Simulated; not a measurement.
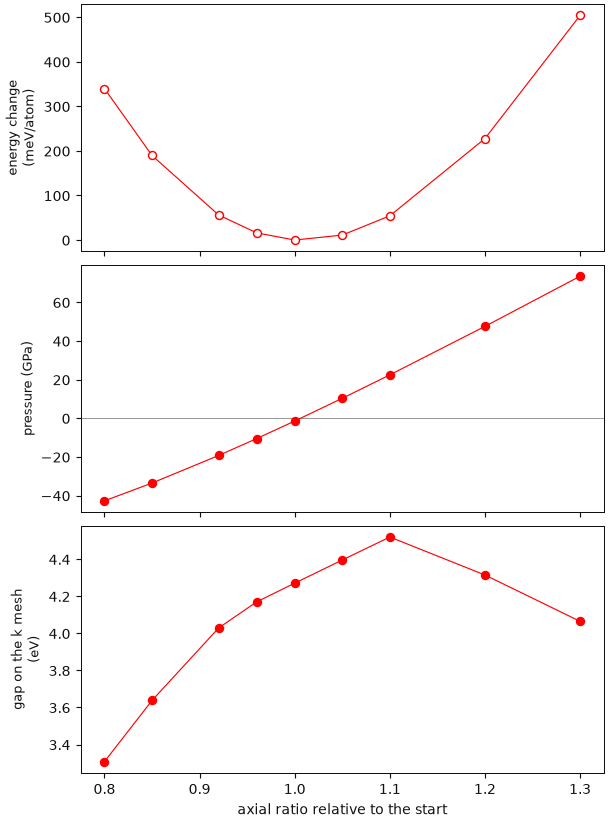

How it was computed, with an electronic-structure code: deformation of a crystal at fixed volume, lengths along the axis scaled against those across it, fractional coordinates fixed, by plane-wave density functional theory with PAW datasets, free energies less that of the undisturbed cell, pressure positive in compression; scalar-relativistic. Level: PBEsol, no spin polarisation.

wave cutoff 420 eV; k mesh 12×12×4; occupations Gaussian; smearing width 0.05 eV; k shift (0, 0, 0) (mesh steps); start as given; path axial; axis direction (0, 0, 1) (Cartesian unit vector).

The given structure:
```xyz
4
Lattice="2.5100 0.0000 0.0000 -1.2550 2.1737 0.0000 0.0000 0.0000 6.6900" Properties=species:S:1:pos:R:3 pbc="T T T"
B     0.0000    0.0000    3.3450
B     0.0000    1.4491    0.0000
N     0.0000    0.0000    0.0000
N     1.2550    0.7246    3.3450
```

**Figure.** Energy change, pressure and gap on the k mesh against relative axial ratio for BN, space group P-6m2 (No. 187).

The energy change is 340 meV/atom at relative axial ratio 0.80 and 504 meV/atom at 1.30; the lowest computed point is at relative axial ratio 1.00 (0 meV/atom), in a single well. The pressure rises from −43 GPa at relative axial ratio 0.80 to 74 GPa at 1.30, and changes sign near 1.01. The gap on the k mesh stays open and runs from 3.308 eV at relative axial ratio 0.80 to 4.065 eV at 1.30, with its largest value, 4.520 eV, at 1.10.

Caveats: reference crystal is not relaxed; the atomic fractions, and in a volume scan the shape, are frozen while scaling, which makes layered, chain and framework solids too stiff.

Timing: 9 of the runs behind this (PBEsol single point; inputs of 4 atoms) took 2.5 to 3 s of wall time each (median 2.8 s), on one thread (processor not recorded). Launch command: `dft run input.yaml --threads 1 --pin off --max-ram 1228MiB --backend cpu --events-out ev --progress --plain --runs-dir out`. The program was a development build.
